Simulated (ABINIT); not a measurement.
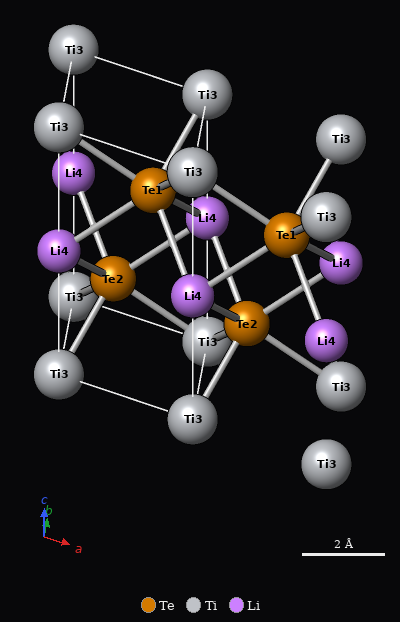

Figure 1. The input geometry (ball-and-stick view of the cell of the calculation, repeated 2 × 1 × 1, seen at an oblique angle; atoms are numbered from 1 in the order of the input). Near neighbours in the crystal (not all of them lie inside the picture): Te has 3 Li at 2.93 Å and 3 Ti at 2.83 Å; Ti has 6 Te at 2.83 Å; Li has 6 Te at 2.93 Å.

# Positron calculation of LiTiTe₂ (part 1 of 2)

The run: positron calculation of LiTiTe₂ (P-3m1, 4 atoms in the cell). Method and program: Kohn-Sham DFT of a periodic cell, PBE, JTH PAW PBE v2.0, no spin polarisation (ABINIT 10.8.3).

The structure derives from a Materials Project entry.

### The input
```
ndtset 2

pp_dirpath "./"
pseudos "Te.GGA_PBE-JTH.xml, Ti.GGA_PBE-JTH.xml, Li.GGA_PBE-JTH.xml"

acell 3*1.0
rprim
     7.5629589630     0.0000000000     0.0000000000
    -3.7814794815     6.5497145897     0.0000000000
     0.0000000000     0.0000000000    12.9985718173
ntypat 3
znucl 52 22 3
natom 4
typat 1 1 2 3
xred
            2/3            1/3   0.7613636500
            1/3            2/3   0.2386363500
            0.0            0.0            0.0
            0.0            0.0            1/2

ecut 13.0
pawecutdg 26.0

ixc 11

nstep 80

iomode 3
prteig 0
prtebands 0
prtwf 0

kptopt1 1
ngkpt1 6 6 3
nshiftk1 1
shiftk1 0.0 0.0 0.0
nband1 18
occopt1 3
tsmear1 0.05 eV
tolvrs1 1.0e-10
prtden1 1

positron2 1
ixcpositron2 11
getden2 1
kptopt2 0
nkpt2 1
kpt2 0.0 0.0 0.0
nband2 1
occopt2 2
occ2 1.0
posocc2 1.0
toldfe2 1.0e-7
nline2 10
nnsclo2 2
optforces2 0
optstress2 0
prtden2 0
```

Command:
```bash
abinit run.abi > log 2>&1
```

### What the program printed
```
.Version 10.8.3 of ABINIT
 DATASET    1 : space group P-3 m 1 (#164); Bravais hP (primitive hexag.)
================================================================================
 Values of the parameters that define the memory need for DATASET  1.
     intxc =       0    ionmov =       0      iscf =      17    lmnmax =      18
     lnmax =       6     mgfft =      45  mpssoang =       3    mqgrid =    3001
     natom =       4  nloc_mem =       2    nspden =       1   nspinor =       1
    nsppol =       1      nsym =      12    n1xccc =       1    ntypat =       3
    occopt =       3   xclevel =       2
       mpw =        1458          nfft =       32805          nkpt =          17
 PAW method is used; the additional fine FFT grid is defined by:
   mgfftf=        60    nfftf =     77760
================================================================================
================================================================================

 DATASET    2 : space group P-3 m 1 (#164); Bravais hP (primitive hexag.)
================================================================================
 Values of the parameters that define the memory need for DATASET  2.
     intxc =       0    ionmov =       0      iscf =      17    lmnmax =      18
     lnmax =       6     mgfft =      45  mpssoang =       3    mqgrid =    3001
     natom =       4  nloc_mem =       2    nspden =       1   nspinor =       1
    nsppol =       1      nsym =      12    n1xccc =       1    ntypat =       3
    occopt =       2   xclevel =       2
       mpw =         719          nfft =       32805          nkpt =           1
 PAW method is used; the additional fine FFT grid is defined by:
   mgfftf=        60    nfftf =     77760
================================================================================
================================================================================

--------------------------------------------------------------------------------
------------- Echo of variables that govern the present computation ------------
--------------------------------------------------------------------------------
 -outvars: echo values of preprocessed input variables --------
            acell      1.0000000000E+00  1.0000000000E+00  1.0000000000E+00 Bohr
              amu      1.27600000E+02  4.78800000E+01  6.94100000E+00
             ecut      1.30000000E+01 Hartree
           getden1          0
           getden2          1
              ixc          11
      ixcpositron1          1
      ixcpositron2         11
           jdtset        1    2
           kptopt1          1
           kptopt2          0
         kptrlatt        6    0    0      0    6    0      0    0    3
          kptrlen1     3.89957155E+01
          kptrlen2     3.00000000E+01
            natom           4
            nband1         18
            nband2          1
           ndtset           2
            ngfft          27      27      45
          ngfftdg          36      36      60
             nkpt1         17
             nkpt2          1
            nline1          4
            nline2         10
           nnsclo1          0
           nnsclo2          2
            nstep          80
             nsym          12
           ntypat           3
           occopt1          3
           occopt2          2
        optforces1          2
        optforces2          0
        optstress1          1
        optstress2          0
        pawecutdg      2.60000000E+01 Hartree
         positron1          0
         positron2          1
           prtden1          1
           prtden2          0
        prtebands           0
           prteig           0
            prtwf           0
            rprim      7.5629589630E+00  0.0000000000E+00  0.0000000000E+00
                      -3.7814794815E+00  6.5497145897E+00  0.0000000000E+00
                       0.0000000000E+00  0.0000000000E+00  1.2998571817E+01
           shiftk1     0.00000000E+00  0.00000000E+00  0.00000000E+00
           shiftk2     5.00000000E-01  5.00000000E-01  5.00000000E-01
          spgroup         164
           toldfe1     0.00000000E+00 Hartree
           toldfe2     1.00000000E-07 Hartree
           tolvrs1     1.00000000E-10
           tolvrs2     0.00000000E+00
           tsmear1     1.83746611E-03 Hartree
           tsmear2     1.00000000E-02 Hartree
            typat      1  1  2  3
           useylm           1
           xangst      2.0010727637E+00  1.1553198988E+00  5.2370763932E+00
                       6.9775173984E-17  2.3106397976E+00  1.6414715821E+00
                       0.0000000000E+00  0.0000000000E+00  0.0000000000E+00
                       0.0000000000E+00  0.0000000000E+00  3.4392739877E+00
            xcart      3.7814794815E+00  2.1832381966E+00  9.8966400836E+00
                       1.3185596922E-16  4.3664763931E+00  3.1019317337E+00
                       0.0000000000E+00  0.0000000000E+00  0.0000000000E+00
                       0.0000000000E+00  0.0000000000E+00  6.4992859087E+00
             xred      6.6666666667E-01  3.3333333333E-01  7.6136365000E-01
                       3.3333333333E-01  6.6666666667E-01  2.3863635000E-01
                       0.0000000000E+00  0.0000000000E+00  0.0000000000E+00
                       0.0000000000E+00  0.0000000000E+00  5.0000000000E-01
            znucl       52.00000   22.00000    3.00000

================================================================================

 chkinp: Checking input parameters for consistency, jdtset=   1.

 chkinp: Checking input parameters for consistency, jdtset=   2.

================================================================================
== DATASET  1 ==================================================================

--- !DatasetInfo
iteration_state: {dtset: 1, }
dimensions: {natom: 4, nkpt: 17, mband: 18, nsppol: 1, nspinor: 1, nspden: 1, mpw: 1458, }
cutoff_energies: {ecut:  13.0, pawecutdg:  26.0, }
electrons: {nelect:   2.70000000E+01, charge:   0.00000000E+00, occopt:   3.00000000E+00, tsmear:   1.83746611E-03, }
meta: {optdriver: 0, ionmov: 0, optcell: 0, iscf: 17, paral_kgb: 0, }
...

 Exchange-correlation functional for the present dataset will be:
  GGA: Perdew-Burke-Ernzerhof functional - ixc=11
  J.P.Perdew, K.Burke, M.Ernzerhof, PRL 77, 3865 (1996)

 Real(R)+Recip(G) space primitive vectors, cartesian coordinates (Bohr,Bohr^-1):
 R(1)=  7.5629590  0.0000000  0.0000000  G(1)=  0.1322234  0.0763392  0.0000000
 R(2)= -3.7814795  6.5497146  0.0000000  G(2)=  0.0000000  0.1526784  0.0000000
 R(3)=  0.0000000  0.0000000 12.9985718  G(3)=  0.0000000  0.0000000  0.0769315
 Unit cell volume ucvol=  6.4388715E+02 bohr^3
 Angles (23,13,12)=  9.00000000E+01  9.00000000E+01  1.20000000E+02 degrees

 Coarse grid specifications (used for wave-functions):

 getcut: wavevector=  0.0000  0.0000  0.0000  ngfft=  27  27  45
         ecut(hartree)=     13.000   => boxcut(ratio)=   2.08555

 Fine grid specifications (used for densities):

 getcut: wavevector=  0.0000  0.0000  0.0000  ngfft=  36  36  60
         ecut(hartree)=     26.000   => boxcut(ratio)=   2.01096

--- Pseudopotential description ------------------------------------------------
- pspini: atom type   1  psp file is ./Te.GGA_PBE-JTH.xml
 Pseudopotential format is: paw10
 basis_size (lnmax)=  4 (lmn_size=  8), orbitals=   0   0   1   1
 Spheres core radius: rc_sph= 2.31107438
 Shapefunction is SIN type: shapef(r)=[sin(pi*r/rshp)/(pi*r/rshp)]**2
 Radius for shape functions =  2.10488624
 Compensation charge density is not taken into account in XC energy/potential

- pspini: atom type   2  psp file is ./Ti.GGA_PBE-JTH.xml
 Pseudopotential format is: paw10
 basis_size (lnmax)=  6 (lmn_size= 18), orbitals=   0   0   1   1   2   2
 Spheres core radius: rc_sph= 2.30802695
 Shapefunction is BESSEL type: shapef(r,l)=aa(1,l)*jl(q(1,l)*r)+aa(2,l)*jl(q(2,l)*r)
 Radius for shape functions =  2.01037111
 Compensation charge density is not taken into account in XC energy/potential

- pspini: atom type   3  psp file is ./Li.GGA_PBE-JTH.xml
 Pseudopotential format is: paw10
 basis_size (lnmax)=  5 (lmn_size=  9), orbitals=   0   0   0   1   1
 Spheres core radius: rc_sph= 1.60264751
 Shapefunction is BESSEL type: shapef(r,l)=aa(1,l)*jl(q(1,l)*r)+aa(2,l)*jl(q(2,l)*r)
 Radius for shape functions =  1.30023672
 Compensation charge density is not taken into account in XC energy/potential

   6.79178506E+03                                ecore*ucvol(ha*bohr**3)
--------------------------------------------------------------------------------

================================================================================

--- !BeginCycle
iteration_state: {dtset: 1, }
solver: {iscf: 17, nstep: 80, nline: 4, wfoptalg: 10, }
tolerances: {tolvrs: 1.00E-10, }
...

     iter   Etot(hartree)      deltaE(h)  residm     nres2
 ETOT  1  -81.178615441160    -8.118E+01 3.059E+00 7.765E+00
 ETOT  2  -82.976949363626    -1.798E+00 7.829E-02 1.334E+01
 ETOT  3  -82.937342973419     3.961E-02 2.537E-02 1.465E+00
 ETOT  4  -82.935774191755     1.569E-03 1.024E-02 4.641E-01
 ETOT  5  -82.934468197190     1.306E-03 4.474E-03 3.192E-01
 ETOT  6  -82.933398005550     1.070E-03 1.842E-03 2.726E-02
 ETOT  7  -82.933278960839     1.190E-04 1.339E-04 2.556E-04
 ETOT  8  -82.933287685421    -8.725E-06 7.593E-05 7.279E-05
 ETOT  9  -82.933288744902    -1.059E-06 1.125E-05 1.030E-04
 ETOT 10  -82.933288176971     5.679E-07 4.478E-06 2.822E-06
 ETOT 11  -82.933288188994    -1.202E-08 4.171E-06 2.551E-07
 ETOT 12  -82.933288189218    -2.243E-10 1.412E-06 1.084E-08
 ETOT 13  -82.933288189820    -6.019E-10 1.460E-06 3.262E-09
 ETOT 14  -82.933288189620     1.996E-10 4.684E-07 1.891E-10
 ETOT 15  -82.933288189522     9.808E-11 4.898E-07 2.034E-11

 At SCF step   15       nres2   =  2.03E-11 < tolvrs=  1.00E-10 =>converged.

 Cartesian components of stress tensor (hartree/bohr^3)
  sigma(1 1)=  3.77037398E-05  sigma(3 2)=  0.00000000E+00
  sigma(2 2)=  3.77037400E-05  sigma(3 1)=  0.00000000E+00
  sigma(3 3)=  7.69194309E-07  sigma(2 1)=  0.00000000E+00

--- !ResultsGS
iteration_state: {dtset: 1, }
comment   : Summary of ground state results
lattice_vectors:
- [  7.5629590,   0.0000000,   0.0000000, ]
- [ -3.7814795,   6.5497146,   0.0000000, ]
- [  0.0000000,   0.0000000,  12.9985718, ]
lattice_lengths: [   7.56296,    7.56296,   12.99857, ]
lattice_angles: [ 90.000,  90.000, 120.000, ] # degrees, (23, 13, 12)
lattice_volume:   6.4388715E+02
convergence: {deltae:  9.808E-11, res2:  2.034E-11, residm:  4.898E-07, diffor: null, }
etotal    :  -8.29332882E+01
entropy   :   0.00000000E+00
fermie    :  -1.12627929E-01
cartesian_stress_tensor: # hartree/bohr^3
- [  3.77037398E-05,   0.00000000E+00,   0.00000000E+00, ]
- [  0.00000000E+00,   3.77037400E-05,   0.00000000E+00, ]
- [  0.00000000E+00,   0.00000000E+00,   7.69194309E-07, ]
pressure_GPa:  -7.4707E-01
xred      :
- [  6.6667E-01,   3.3333E-01,   7.6136E-01, Te]
- [  3.3333E-01,   6.6667E-01,   2.3864E-01, Te]
- [  0.0000E+00,   0.0000E+00,   0.0000E+00, Ti]
- [  0.0000E+00,   0.0000E+00,   5.0000E-01, Li]
cartesian_forces: # hartree/bohr
- [ -8.90076634E-30,   9.76383370E-29,  -1.05617568E-03, ]
- [  9.79084298E-29,  -1.69582375E-28,   1.05617568E-03, ]
- [ -4.45038317E-29,   3.59720189E-29,  -0.00000000E+00, ]
- [ -4.45038317E-29,   3.59720189E-29,  -0.00000000E+00, ]
force_length_stats: {min:   5.72239214E-29, max:   1.05617568E-03, mean:   5.28087842E-04, }
...

 Integrated electronic density in atomic spheres:
 ------------------------------------------------
 Atom  Sphere_radius  Integrated_density
    1        2.31107          3.18742296
    2        2.31107          3.18742296
    3        2.30803         10.05388007
    4        1.60265          2.04906829

================================================================================

 ----iterations are completed or convergence reached----

 Mean square residual over all n,k,spin=   16.758E-10; max=  48.978E-08
 reduced coordinates (array xred) for    4 atoms
       0.666666666667      0.333333333333      0.761363650000
       0.333333333333      0.666666666667      0.238636350000
       0.000000000000      0.000000000000      0.000000000000
       0.000000000000      0.000000000000      0.500000000000
 rms dE/dt=  5.6047E-03; max dE/dt=  1.3729E-02; dE/dt below (all hartree)
    1      -0.000000000000     -0.000000000000      0.013728775488
    2      -0.000000000000      0.000000000000     -0.013728775488
    3       0.000000000000      0.000000000000      0.000000000000
    4       0.000000000000      0.000000000000      0.000000000000

 cartesian coordinates (angstrom) at end:
    1      2.00107276374954     1.15531989881226     5.23707639320091
    2      0.00000000000000     2.31063979762452     1.64147158213376
    3      0.00000000000000     0.00000000000000     0.00000000000000
    4      0.00000000000000     0.00000000000000     3.43927398766733
```

Cost: the ABINIT run behind this (4 atoms in its input) took 24 s on one thread of Arm Neoverse V1. The host was shared, so the time is rough.
